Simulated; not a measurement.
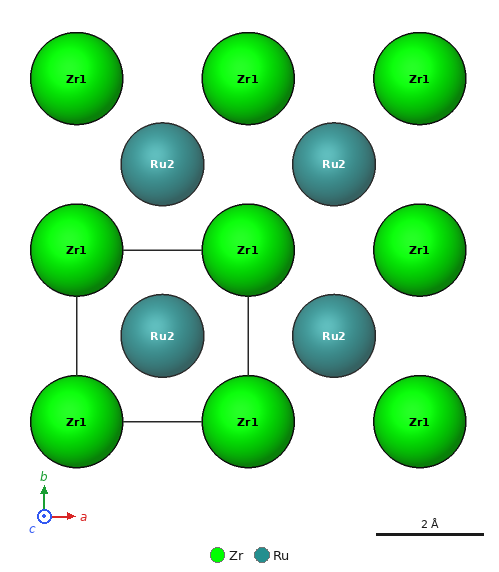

Starting structure of solid ZrRu (a generated structure, set up in Pm-3m). The picture is a spheres-only view of the cell of the calculation, repeated 2 × 2 × 1 with one cell outlined, seen along the c axis.

Case: Hf → Zr on all its sites, cell and atoms relaxed.

The calculation used DFT PBEsol, scalar-relativistic, plane waves, PAW.

Input
```yaml
crystal:
  lattice:
    - [3.2087678082, 0.0, 0.0]
    - [0.0, 3.2087678082, 0.0]
    - [0.0, 0.0, 3.2087678082]
  atoms:
    - { symbol: Zr, position: [0.0, 0.0, 0.0] }
    - { symbol: Ru, position: [0.5, 0.5, 0.5] }
basis:
  ecutwfc: 420
kpoints:
  mp_grid: { grid: [14, 14, 14] }
hamiltonian:
  xc: pbesol
scf:
  occupations: { method: gaussian, width: 0.1 }
output:
  forces: true
  stress: true
  eigenvalues: true
relax:
  adjacent_minimum: "off"
  f_tol: 0.01
  max_steps: 60
  cell: { stress_tol: 0.1 }
```

Launched with:
```bash
dft run input.yaml --threads 1 --pin off --max-ram 2560MiB --backend cpu --events-out ev --progress --plain --runs-dir out
```

### What does the optimiser find from here?

After 2 accepted moves (4 points after the start) the energy has fallen by 4.9 meV per atom. All forces vanish by symmetry, so only the cell relaxes. Pressure: 4.46 GPa at the start and 0.00 GPa at the end. The line search rejected the trial step at point 1 of the run. The SCF was repeated once at an unchanged geometry on a basis and grid sized afresh for the cell, which shifted the energy by 0.1 meV per atom at most. No atom moves by more than 0.005 Å relative to the cell. The volume changes by +2.2 %, with a = b = c 3.209 → 3.232 Å (+0.7 %). Among the contacts that change: Zr1–Zr1 3.209 → 3.232 Å, Zr1–Ru2 2.779 → 2.799 Å. The space group stays Pm-3m (No. 221). The run took 21 s on 1 thread of Arm Neoverse V1, on a shared host, peak memory 0.35 GiB.
